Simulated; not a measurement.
The coordinates of a crystal:

```
In P
1.0
     4.30229    0.00000    0.00000
     0.00000    4.30229    0.00000
     0.00000    0.00000    5.81853
In P
2 2
Direct
  0.00000 0.00000 0.00000
  0.50000 0.50000 0.50000
  0.50000 0.00000 0.25000
  0.00000 0.50000 0.75000
```

Give a crystallographic description of this input.

Formula: InP. It belongs to space group I-4m2 (No. 119) and has a body-centred tetragonal lattice. Cell content 2 In, 2 P; Z = 2. The polyhedra are InP4 tetrahedra; they share corners. Each In atom has four P in a tetrahedral arrangement at 2.60 Å around it. The neighbours of P are four In in a tetrahedral arrangement at 2.60 Å. The bonds build a three-dimensional framework.

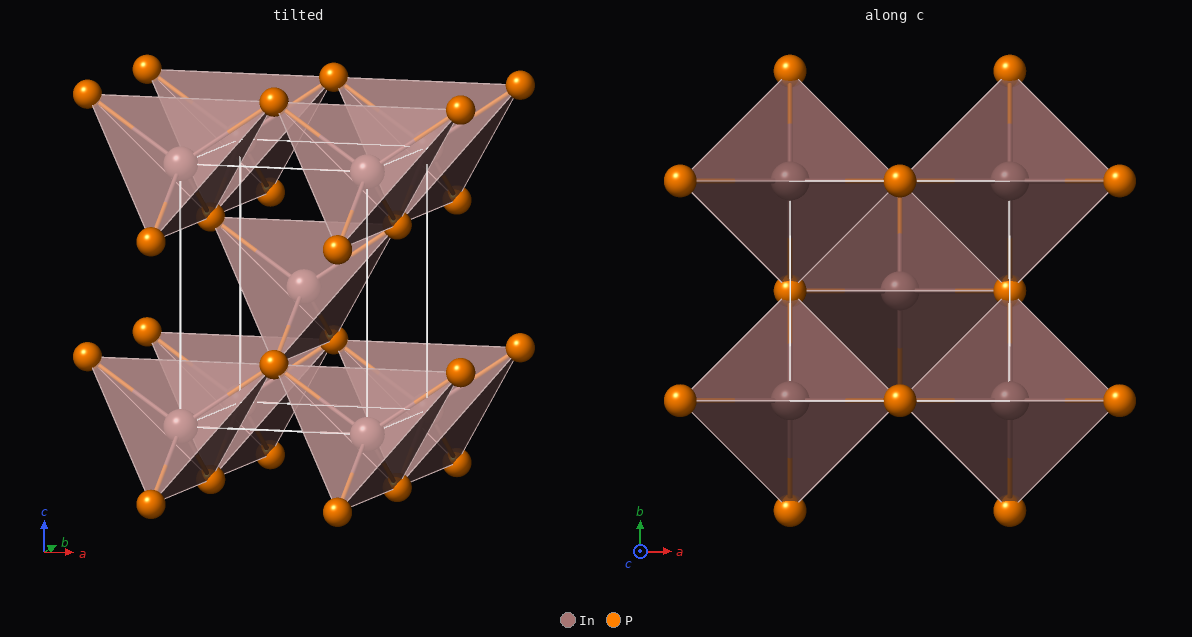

Structure drawing (polyhedral), viewed slightly off an axis and along the c axis. Lines trace the edges of the conventional unit cell. Some atoms of the next cells are drawn as well. Colours: indium brown, phosphorus orange.

Its origin is a structure as deposited in the Crystallography Open Database. The cell was then strained or its atoms displaced on purpose. It was run through an electronic-structure code as a DFT input.

The r2SCAN single point behind this (2 atoms in its input) took 10 s of wall time on 2 threads of Intel Xeon at 2.5 GHz (Skylake/Cascade Lake), with a peak memory of 0.53 GiB. Launch command: `dft run input.yaml --threads 2 --pin off --max-ram 5120MiB --backend cpu --events-out ev --progress --plain --runs-dir out`. The host was shared, so the time is rough. The program was a development build.
